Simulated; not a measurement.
The coordinates of a crystal:

```
CELL_PARAMETERS angstrom
2.73351 1.57779 0.00000
-2.73351 1.57779 0.00000
0.05992 0.00000 15.22332
ATOMIC_POSITIONS crystal
O 0.66100 0.33900 0.07700
O 0.00567 0.99433 0.25633
O 0.32767 0.67233 0.41033
Ni 0.00000 0.00000 0.00000
Ni 0.66667 0.33333 0.33333
O 0.67233 0.32767 0.58967
Ni 0.33333 0.66667 0.66667
O 0.99433 0.00567 0.74367
O 0.33900 0.66100 0.92300
```

> Summarise the structure in words.

Formula: NiO2. Strictly the space group is C2/m (No. 12, within 0.01 Å). It is a distorted form of a rhombohedral (trigonal R) structure, space group R-3m (No. 166) within 0.25 Å: cadmium chloride (CdCl₂) type. Cell content 3 Ni, 6 O; Z = 3. Each O atom is coordinated by three Ni in a trigonal pyramidal arrangement at 2.16 to 2.19 Å. Ni is coordinated by six O in an octahedral arrangement at 2.16 to 2.19 Å. The contacts within bonding distance build NiO2 layers parallel to (001).

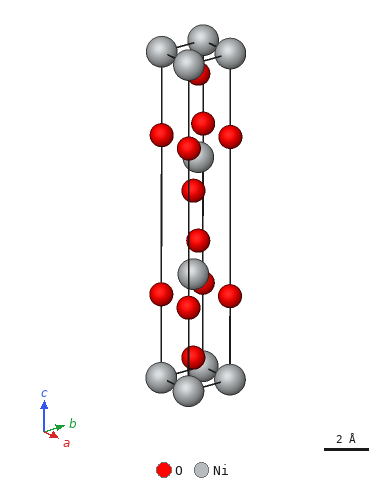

An orthographic spheres-only view of the structure, slightly off an axis. Thin lines show the drawn cell (a repeat of the simulation cell), with boundary atoms drawn in all their periodic places. Colours: nickel light grey, oxygen red.

The structure comes from a structure as deposited in the Crystallography Open Database. Earlier steps of the study may have refined or changed the cell and positions. The program was used for an electronic-structure calculation on it.

At this level of theory the cell isn't at rest (stretched, at -27 GPa and forces up to 3.0 eV/Å), so its distances can differ from those at equilibrium, the more so the softer the solid.

Time and hardware: the PBE+U single point behind this (3 atoms in its input) took 3.5 s on one thread (processor not recorded). Command: `dft run input.yaml --threads 1 --pin off --max-ram 1331MiB --backend cpu --events-out ev --progress --plain --runs-dir out`. The program was a development build.
